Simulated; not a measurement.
System: CoSbS, space group Pmn2_1 (No. 31), 6 atoms in the cell, a database entry, rescaled.

```xyz
6
Lattice="4.8434 0.0000 0.0000 0.0000 5.8165 0.0000 0.0000 0.0000 3.5861" Properties=species:S:1:pos:R:3 pbc="T T T"
Co    1.3591    0.0000    0.0000
Co    3.4844    2.9082    1.7931
Sb    0.1995    2.1754    0.0000
Sb    4.6439    5.0836    1.7931
S     2.1989    3.6859    0.0000
S     2.6445    0.7777    1.7931
```

Level of theory: DFT with PBE, PAW plane waves, no spin polarisation, 7×6×9 k mesh.

What does the calculation give for the electronic structure? The path is Γ–X–S–Y–Γ–Z–U–R–T–Z–X.

A metal: bands cross the Fermi level along this path. The last band that the electron count would fill rises to 0.22 eV above the Fermi level between Y and Γ, leaving holes there, and the next band dips to 0.10 eV below it at U, holding electrons: an overlap of 0.32 eV. At T the nearest levels lie 0.64 eV below and 0.71 eV above the Fermi level.

The run has no spin polarisation, so a magnetic state may lie lower. The atoms aren't at rest in this cell (largest force 0.5 eV/Å), so the relaxed material can differ.

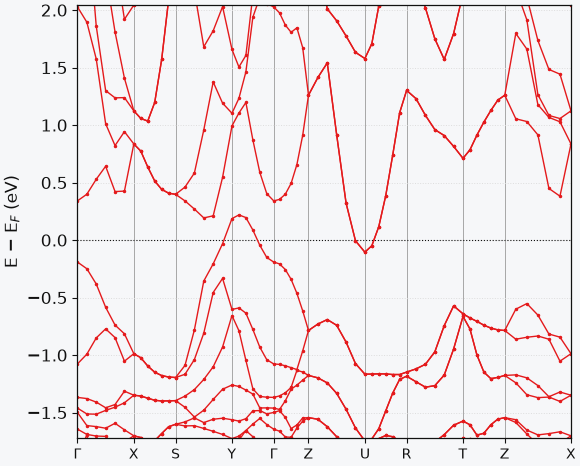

Band structure. Energies are counted from the Fermi level. The path runs straight from each named point to the next. The path has few k points, so lines between them are rough.

The run behind this (6 atoms in its input) took 2.3 min (wall time) on one thread (processor not recorded). The program was a development build.
